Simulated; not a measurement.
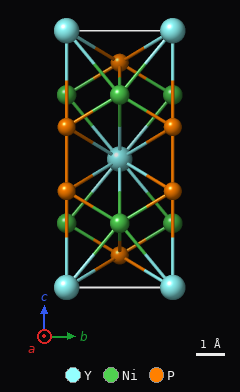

Starting structure of a crystal of YNi2P2 (built on the database type). Style: ball-and-stick. Shown: the conventional cell (2 times the calculation's cell), along the a axis. Lengths and directions refer to the drawn axes.

Case: structure reported for this formula (I4/mmm, No. 139).

Computed with DFT PBE, scalar-relativistic, plane waves, PAW.

Input file:
```yaml
crystal:
  lattice:
    - [-1.9295, 1.9295, 4.666]
    - [1.9295, -1.9295, 4.666]
    - [1.9295, 1.9295, -4.666]
  atoms:
    - { symbol: "Y", position: [0.0, 0.0, 0.0] }
    - { symbol: Ni, position: [0.75, 0.25, 0.5] }
    - { symbol: Ni, position: [0.25, 0.75, 0.5] }
    - { symbol: P, position: [0.375, 0.375, 0.0] }
    - { symbol: P, position: [0.625, 0.625, 0.0] }
basis:
  ecutwfc: 420
kpoints:
  mp_grid: { grid: [14, 14, 14] }
hamiltonian:
  xc: pbe
scf:
  occupations: { method: gaussian, width: 0.1 }
output:
  forces: true
  stress: true
  eigenvalues: true
relax:
  adjacent_minimum: "off"
  f_tol: 0.01
  max_steps: 80
  cell: { stress_tol: 0.05 }
```

Command:
```bash
dft run input.yaml --threads 1 --pin off --max-ram 2560MiB --backend cpu --events-out ev --progress --plain --runs-dir out
```

What does the optimiser find from here?

The largest moves relative to the cell, 0.013 Å, are those of P4 and P5. P4 goes along +c. Ni and Y stay in place. The volume changes by +1.9 %, with a = b 3.859 → 3.879 Å (+0.5 %), c 9.332 → 9.414 Å (+0.9 %). Near-neighbour distances that change, for instance: Y1–P4 3.499 → 3.544 Å, Y1–Ni2 3.028 → 3.050 Å, Ni2–P4 2.255 → 2.275 Å, Y1–P4 (another image) 2.968 → 2.979 Å. The space group stays I4/mmm (No. 139). Over 3 accepted moves (4 points after the start) the energy falls by 3.5 meV per atom. The largest force component goes from 0.3 to 0.0019 eV/Å. Pressure: 3.31 GPa at the start and 0.00 GPa at the end. At 1 point the geometry stayed and the basis and grid were re-selected for the new cell (energy shift of 0.1 meV per atom at most each time). Cost: 3.3 min on 1 thread of Arm Neoverse V1 (shared host), peak memory 0.72 GiB.

History of the run:

```
step  E − E(0), meV/atom  largest force component, eV/Å  pressure, GPa  volume, Å³/atom                      note
   0                0.00                         0.3022           3.31           13.897                          
   1               -2.87                         0.1824           0.96           14.095                          
   2               -3.34                         0.0775          -0.01           14.175                          
   3               -3.42                         0.0020           0.00           14.164                          
   4               -3.48                         0.0019           0.00           14.164  same geometry, new basis
```

After the run, drawn alike:

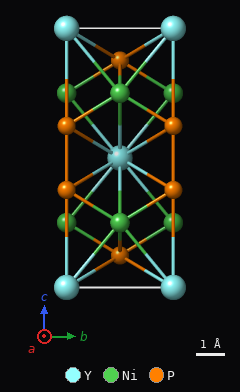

Limits of the set-up: an element that often carries a moment was run without spin polarisation.
